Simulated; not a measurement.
# Run report: ZrO$_{2}$, single-point calculation

ZrO$_{2}$ (Fm-3m, 6 atoms in the cell), computed with DFT PBE, scalar-relativistic, plane waves, PAW, no spin polarisation.

The structure derives from an entry of the Crystallography Open Database. It belongs to a series of runs on one base structure; here: the relaxed cell repeated 2 times.

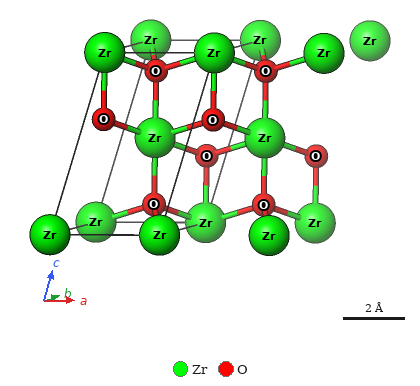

*The structure as given in the input (ball-and-stick view of the cell of the calculation, repeated 2 × 1 × 1, seen at an oblique angle). An atom can appear more than once, as a periodic image.*

Near neighbours in the periodic cell (some may lie outside the picture): Zr has 8 O at 2.22 Å; O has 4 Zr at 2.22 Å.

Input file:
```yaml
crystal:
  lattice:
    - [0.0, -2.5578981845, -2.5578981845]
    - [-2.5578981845, 0.0, -2.5578981845]
    - [2.5578981845, 2.5578981845, -5.115796369]
  atoms:
    - { symbol: Zr, position: [0.0, 0.0, 0.0] }
    - { symbol: Zr, position: [0.5, 0.5, 0.5] }
    - { symbol: O, position: [0.125, 0.125, 0.625] }
    - { symbol: O, position: [0.625, 0.625, 0.125] }
    - { symbol: O, position: [0.375, 0.375, 0.875] }
    - { symbol: O, position: [0.875, 0.875, 0.375] }
basis:
  ecutwfc: 420
kpoints:
  mp_grid: { grid: [6, 6, 8] }
hamiltonian:
  xc: pbe
scf:
  occupations: { method: gaussian, width: 0.05 }
output:
  forces: true
  stress: true
  eigenvalues: true
  write_density: true
  write_potential: true
  elf: true
  volumetric_format: npy
```

Machine: 2 threads of AMD EPYC (Zen 5), 32 GiB of memory available, shared host.

Command:
```bash
dft run input.yaml --threads 2 --pin off --max-ram 5120MiB --backend cpu --events-out ev --progress --plain --runs-dir out
```

What the program printed:
```
Warning: crystal.symmetry: narrowed to the stabiliser of the k-point mesh — unitary ops 24 → 8; excluded 16 operations that carry a point of the 6×6×8 mesh (shift [0, 0, 0]) off the mesh (the run samples exactly the mesh kpoints.mp_grid names, as under crystal.symmetry.detect: false, and its converged state has the mesh's symmetry, not the crystal's; ε∞, the Born charges and the force constants of a linear response (`dielectric:` by the response, `phonons.method: dfpt`) are averaged over those of the crystal's operations that the state keeps within a tolerance, where `mesh_tensors`, `unaveraged_element` or `gamma_mean_max_change_ev_ang2` stands beside them; a row that `dielectric.field_direction` solves alone is averaged likewise, with nothing beside; a Γ-centred mesh of equal divisions is mapped onto itself by every operation and keeps the whole group, as does a half-shifted one under kpoints.further_shifts: images)
Engine: dft, x86_64-unknown-linux-gnu
Pseudopotentials: kind: paw
Pseudopotential: Zr, paw, valence charge 12, recommended cutoff 420 eV (normal), Zr.paw
Pseudopotential: O, paw, valence charge 6, recommended cutoff 420 eV (normal), O.paw
Functional definition: PBE
  parameter kappa = 0.804
  parameter beta = 0.06672455060314922
  exchange = pbe_x(kappa = kappa, mu = beta*pi^2/3)
  correlation = pbe_c(beta = beta)
Crystal: 6 atoms, lattice volume = 66.944 Å³
Basis set: ecut = 420 eV, 1297 PW (Γ), exchange–correlation on 50×50×90 points (8 copies of the dense FFT grid, shifted against one another)
Bands: 30, of which v1, the nominal top of the filled ones, is band 24 counted from 1 (23 counted from 0)
Symmetry: 8 space group operations
k-points: 89 of 288
Non-local potential: Zr, projectors of the file, l = 0: 3, l = 1: 2, l = 2: 2, l = 3: 2
Non-local potential: O, projectors of the file, l = 0: 2, l = 1: 2, l = 2: 1
PAW form: soft (Blöchl's): semilocal exchange-correlation on the pseudo side does not see the compensation charge
PAW one-centre angular grid: Zr, 590 points (default); XC on 64 Gauss nodes
PAW one-centre angular grid: O, 110 points (default); XC on 64 Gauss nodes
Initial density: superposition of atomic densities (neutral atoms: chi_scale 0, normalization atom), corrected by the library's trained network
Initial wavefunctions: pseudopotential atomic-orbital guess
Functional: x = pbe(κ = 0.804, μ = 0.2195149727645171), c = pbe(β = 0.06672455060314922)
SCF iter   1: F=—  HF=-10647.641238 eV  |F-HF|=—  |Δ(HF+E_count)|=         —  Δρ=2.20e-3  dr2=2.22e-3  ethr=1.77e-3  ⟨swp⟩=4.9  Hψ=10882  notcnv=0
preconditioner: auto → Resta (q_TF=auto, 2.581 Å⁻¹)  ε∞=4.3  [insulator: Δε(μ)=3.350 eV  Ē_g=16.545 eV  σ=0.050 eV  W_gap=1.00  n_scr=22 (ndim 8)  ℏωp=30.1 eV  f_vac=0.025  D(μ)=0.00/eV (n_scr^D=0)  ε∞_Penn≈4.3]
SCF iter   2: F=—  HF=-10647.640405 eV  |F-HF|=—  |Δ(HF+E_count)|=   8.33e-4  Δρ=8.64e-4  dr2=1.93e-4  ethr=4.63e-6  ⟨swp⟩=2.0  Hψ=5517  notcnv=0  defer=1
SCF iter   3: F=—  HF=-10647.640469 eV  |F-HF|=—  |Δ(HF+E_count)|=   6.40e-5  Δρ=4.49e-4  dr2=4.53e-5  ethr=4.01e-7  ⟨swp⟩=2.0  Hψ=3712  notcnv=0  defer=1
SCF iter   4: F=—  HF=-10647.640602 eV  |F-HF|=—  |Δ(HF+E_count)|=   1.33e-4  Δρ=1.27e-4  dr2=4.91e-6  ethr=9.45e-8  ⟨swp⟩=2.3  Hψ=4515  notcnv=0  defer=1
SCF iter   5: F=—  HF=-10647.640611 eV  |F-HF|=—  |Δ(HF+E_count)|=   9.61e-6  Δρ=1.58e-5  dr2=1.87e-7  ethr=1.02e-8  ⟨swp⟩=2.1  Hψ=4459  notcnv=0  defer=1
SCF iter   6: F=-10647.640612 eV  HF=-10647.640612 eV  |F-HF|=8.74e-9  |Δ(HF+E_count)|=   2.51e-7  Δρ=2.33e-6  dr2=4.71e-9  ethr=2.08e-10  ⟨swp⟩=11.2  Hψ=17496  notcnv=0
SCF 1 converged in 6 iterations: F = -10647.640612 eV  dr2 = 4.71e-9
  greatest PAW one-centre occupation: 0.995 electrons in one spin orbital (limit 2), on the Zr atom at site 1 (counted from 0), in its partial waves of l = 0
```

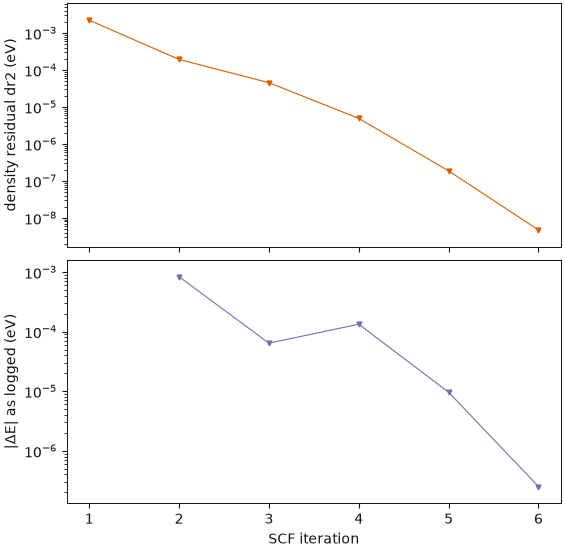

*Convergence of the self-consistent field: density residual dr2 and size of the energy change against the SCF iteration.*

The residual falls at every step.

```
SCF converged after 6 iterations
Free energy (F): -10647.640612 eV
Harris-Foulkes:  -10647.640612 eV  (|F-HF|=8.74e-9)
Internal energy: -10647.640612 eV  (E = F + TS)
E sigma→0 (E₀):  -10647.640612 eV
Fermi energy:    13.565890 eV
--- Per-component energies (eV) ---
  E_band       = -133.288696
  E_kinetic    = 1373.187872
  E_local      = -2303.316388  (includes V_loc(G=0)·N_el)
  E_nonlocal   = 342.203421
  E_hartree    = 759.694926
  E_xc         = -623.539696
  E_vxc        = -765.161431  (∫ρ·V_xc dr)
  E_paw        = -6537.424289  (= ΣΔE_a)
  E_vpaw       = -299.603926  (= ΣTr[D̂ρ^β])
  E_aug_tail   = 0.009971  (compensation charges beyond the density's cutoff)
  E_ewald      = -3658.456429
  E_smearing   = -0.000000  (= −TS)
  E_closure    = 0.000000  (closes the sum)
  Σ components = -10647.640612   (vs F -10647.640612, Δ=0.00e0)
--- Forces (eV/Å), atoms counted from 1 ---
  atom   1  Zr    -0.00000000     0.00000000    -0.00000000
  atom   2  Zr    -0.00000000     0.00000000    -0.00000000
  atom   3  O      0.00000398     0.00000398     0.00000017
  atom   4  O      0.00000398     0.00000398     0.00000017
  atom   5  O     -0.00000398    -0.00000398    -0.00000017
  atom   6  O     -0.00000398    -0.00000398    -0.00000017
  max |Σ_I F_I| component: 4.34e-19 eV/Å
--- Stress (GPa, compression-positive) ---
        0.009010      -0.000514       0.000603
       -0.000514       0.009010       0.000603
        0.000603       0.000603       0.009422
  P = ⅓ Tr σ = 0.0091 GPa (0.091 kbar)
--- Band table (eV; the first three rows and the last of 89) ---
  k-point 0: bands = ["-36.2466", "-36.2033", "-14.7018", "-14.1293", "-14.1293", "-14.0635", "-14.0635", "-14.0635", "-6.2182", "-5.2683", "-4.0909", "-3.7134", "6.7633", "6.7633", "6.7633", "7.7647", "7.7647", "9.4081", "9.4472", "10.2787", "10.2787", "11.3795", "11.3795", "11.3795", "15.2243", "15.2244", "15.8430", "15.8430", "17.8513", "18.3745"]
  k-point 1: bands = ["-36.2449", "-36.2050", "-14.6800", "-14.1268", "-14.1268", "-14.0908", "-14.0661", "-14.0661", "-6.1634", "-5.2681", "-4.1205", "-3.7541", "6.8015", "6.8015", "6.8697", "7.7307", "7.7307", "9.3173", "9.5072", "10.2897", "10.2897", "11.2797", "11.3032", "11.3032", "15.3033", "15.3033", "15.8733", "15.8733", "17.8603", "18.5174"]
  k-point 2: bands = ["-36.2403", "-36.2097", "-14.6170", "-14.1670", "-14.1197", "-14.1197", "-14.0733", "-14.0733", "-6.0104", "-5.2874", "-4.1815", "-3.8638", "6.9107", "6.9107", "7.1698", "7.6294", "7.6294", "9.0525", "9.6780", "10.3364", "10.3364", "11.0133", "11.1070", "11.1070", "15.4999", "15.4999", "15.9355", "15.9355", "17.9513", "18.8440"]
  k-point 88: bands = ["-36.1962", "-36.1962", "-14.6198", "-14.6198", "-14.3022", "-14.3022", "-14.1784", "-14.1784", "-4.8154", "-4.8154", "-4.3926", "-4.3926", "7.1105", "7.1105", "8.2464", "8.2464", "8.2772", "8.2772", "10.3511", "10.3511", "10.7093", "10.7093", "10.7682", "10.7682", "16.0117", "16.0117", "16.2487", "16.2487", "18.0488", "18.0488"]
```

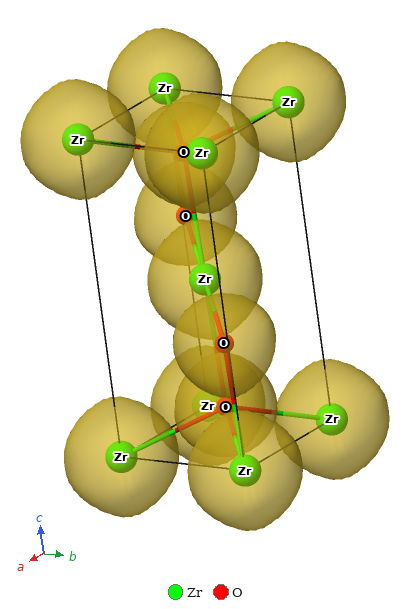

*Isosurface of the valence electron density at 0.6 e/Å³ (yellow), seen slightly off an axis. Sticks mark near contacts. The outline is the calculation cell.*

At this value the density breaks into separate islands; it holds about 75 % of the electrons treated as valence (semicore included). It is pinched off along the Zr–O (2.22 Å) contacts. On the grid the lowest density along these lines, outside the cores, is 0.51 e/Å³ (Zr–O, 2.22 Å). Core electrons are frozen (PAW), so the fields are smoothed inside the atomic spheres.

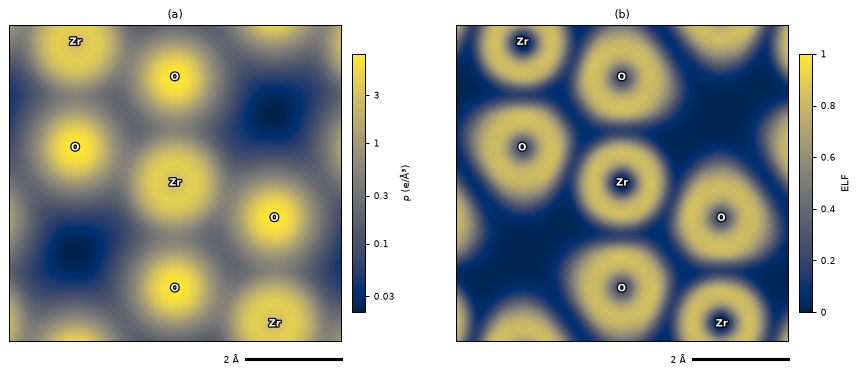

*(a) valence pseudo-density; (b) electron localisation function on the (11̄0) plane of the calculation cell.*

The section cuts through Zr and O sites. Zr–O (2.22 Å): the density is about 0.51 e/Å³ at the midpoint; the ELF peaks at about 0.85 in the valence shell of O, 0.6 Å from its nucleus, and drops to about 0.20 between the two atoms. Away from the nuclei the density in this plane falls to 0.02 e/Å³ at its lowest. The strong features right at Zr lie inside the PAW spheres (semicore, d or f shells) and say nothing about bonding.

Key numbers:

| quantity | value |
| --- | --- |
| outcome | converged |
| space group (tolerance 0.01 Å) | Fm-3m (225) |
| electrons treated | 48 |
| free energy | −10647.6406 eV |
| Fermi energy | 13.566 eV |
| gap on the k-point mesh | 3.32 eV |
| pressure | 0.01 GPa |
| largest force (length of the vector) | under 0.001 eV/Å |
| wall time | 2.2 s (CPU time 4.3 s) |
| peak memory | 0.49 GiB |

Notes:

The program warns: the k-point mesh lowers the symmetry that the run can use.
